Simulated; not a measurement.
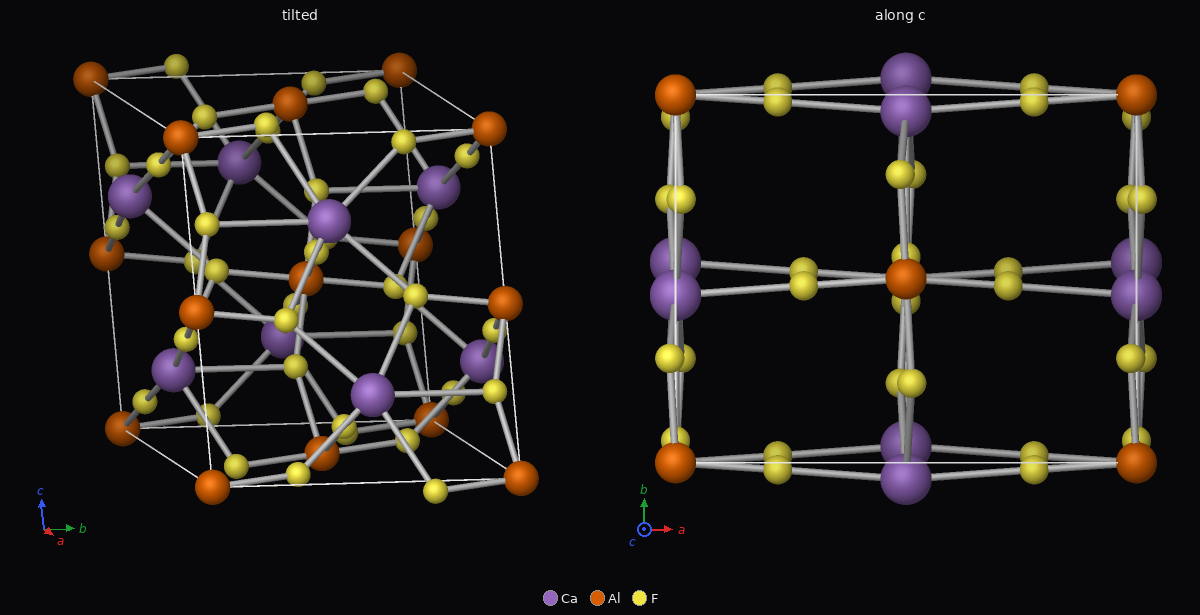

The crystal in a ball-and-stick representation, seen slightly off an axis and along the c axis. Lines trace the edges of the conventional unit cell.

CaAlF5, space group C2/c (No. 15), a = 8.722 Å, b = 6.310 Å, c = 7.324 Å, α = 90.00°, β = 114.95°, γ = 90.00°. Provenance: a structure listed in the Materials Project. Earlier steps of the study, as a rule a relaxation of our own, may have changed the cell and positions, so they can lie some per cent off the listed ones. It went into a calculation with the program.

This one geometry was computed with an electronic-structure code (DFT, plane waves, PAW) at four levels of theory: r2SCAN, PBE0, PBE and HSE06. It was relaxed beforehand with r2SCAN.

Which level gives the highest pressure at this volume, and what does that say about its equilibrium volume?

Answer. Highest: PBE (3.9 GPa), which points to the largest equilibrium volume. Lowest, with the smallest volume: r2SCAN (0.0 GPa). Levels within 0.5 GPa of each other can't be told apart.

How does the band gap change with the level of theory?

Answer. PBE: a gap of 7.41 eV, direct; r2SCAN: a gap of 8.21 eV, direct; HSE06: a gap of 9.63 eV, direct; PBE0: a gap of 10.41 eV, direct.

Collect the results in a table.

Answer.
| level | cutoff (eV) | k-mesh of the run's cell | gap (eV) | pressure (GPa) |
| --- | --- | --- | --- | --- |
| r2SCAN | 500 | 6×6×4 | 8.21 | 0.0 |
| PBE0 | 420 | 4×4×2 | 10.41 | 0.8 |
| PBE | 420 | 6×6×4 | 7.41 | 3.9 |
| HSE06 | 420 | 4×4×2 | 9.63 | 0.8 |

Gaps are taken on the k-mesh, the band path or extra points of each run.

Wall times with 14 atoms in the input: r2SCAN single point, 7 s; PBE band structure, 8.1 s; PBE0 single point, 41 s; HSE06 single point, 48 s. They ran on one NVIDIA H100 GPU, with 2 threads of AMD EPYC 7R13 (Zen 3). Each time covers all that its run computed. The hosts were shared with other jobs. The program was a development build.
